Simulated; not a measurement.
```
Ti Zr S
1.0
    -7.37042    6.38297   -6.75791
     7.37042    6.38297    6.75791
     7.37042   -6.38297   -6.75791
Ti Zr S
1 15 32
Direct
  0.50000 0.00000 0.50000
  0.00000 0.00000 0.00000
  0.74754 0.12364 0.37695
  0.24934 0.12493 0.87290
  0.50000 0.24690 0.74690
  0.00000 0.25088 0.25088
  0.74754 0.37059 0.62390
  0.24934 0.37644 0.12441
  0.50000 0.50000 0.00000
  0.00000 0.50000 0.50000
  0.75066 0.62356 0.87559
  0.25246 0.62941 0.37610
  0.50000 0.75310 0.25310
  0.75066 0.87507 0.12710
  0.00000 0.74912 0.74912
  0.25246 0.87636 0.62305
  0.19027 0.20903 0.23197
  0.68499 0.19923 0.72473
  0.43964 0.33314 0.10650
  0.94081 0.33286 0.60794
  0.19142 0.45998 0.48242
  0.69007 0.45673 0.98144
  0.44103 0.58421 0.35805
  0.94037 0.58176 0.85639
  0.19142 0.70901 0.73144
  0.69007 0.70863 0.23334
  0.44557 0.84064 0.60493
  0.94122 0.83335 0.10787
  0.19027 0.95830 0.98123
  0.44103 0.08297 0.85682
  0.68499 0.96025 0.48575
  0.94037 0.08399 0.35861
  0.55443 0.15936 0.39507
  0.05878 0.16665 0.89213
  0.80858 0.29099 0.26856
  0.30993 0.29137 0.76666
  0.55897 0.41579 0.64195
  0.05963 0.41824 0.14361
  0.80858 0.54002 0.51758
  0.30993 0.54327 0.01856
  0.56036 0.66686 0.89350
  0.05919 0.66714 0.39206
  0.80973 0.79097 0.76803
  0.31501 0.80077 0.27527
  0.55897 0.91703 0.14318
  0.80973 0.04170 0.01877
  0.05963 0.91601 0.64139
  0.31501 0.03975 0.51425
```

Spin-polarised.

Computed with DFT PBE, scalar-relativistic, plane waves, PAW.

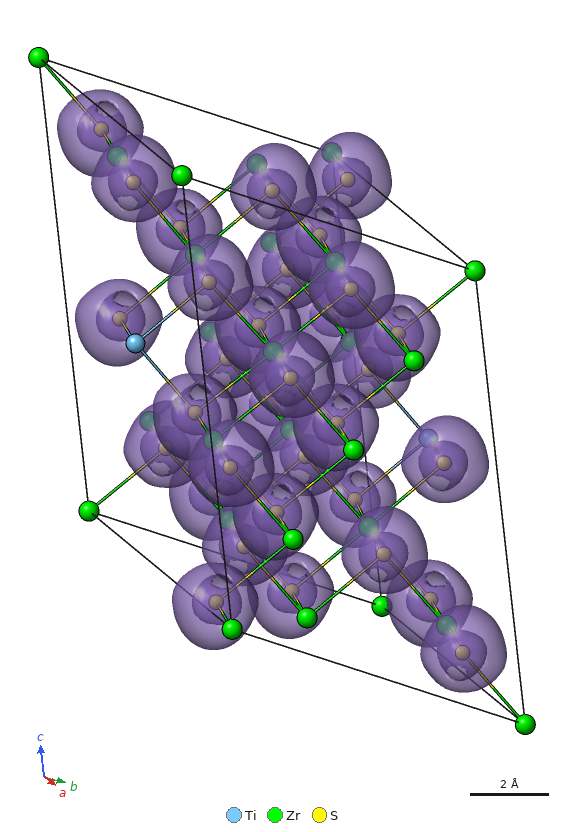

Zr15TiS32 (cell charge −1, with a compensating background) (cell with a defect). Isosurface of the electron localisation function at 0.8 (purple), seen slightly off an axis. Core shells and regions of very low density are left out. Sticks mark near contacts.

> Identify the bonds, lone pairs and shells in this picture.

At this value the surface marks out 32 regions wrapped around S (the valence shell of each), counted in one cell of 48 atoms. Any copies at cell faces, edges or corners count once. Profiles from the grid: Ti–S (2.48 Å): the ELF peaks at about 0.85 in the valence shell of S, 0.8 Å from its nucleus, and is about 0.50 at the midpoint. Zr–S (2.56 Å): the ELF peaks at about 0.85 in the valence shell of S, 0.8 Å from its nucleus, and is about 0.40 at the midpoint.

> Does the calculation make it a metal, or give it a gap?

It has no gap at the Fermi level in this calculation.

The PBE relaxation behind this (48 atoms in its input) needed 5.4 min of wall time on 4 threads of Intel Xeon Platinum 8375C (Ice Lake), with a peak memory of 4.9 GiB. Command: `dft run input.yaml --threads 4 --pin off --max-ram 6144MiB --backend cpu --events-out ev --progress --plain --runs-dir out`. The host was shared, so the time is rough. The program was a development build.
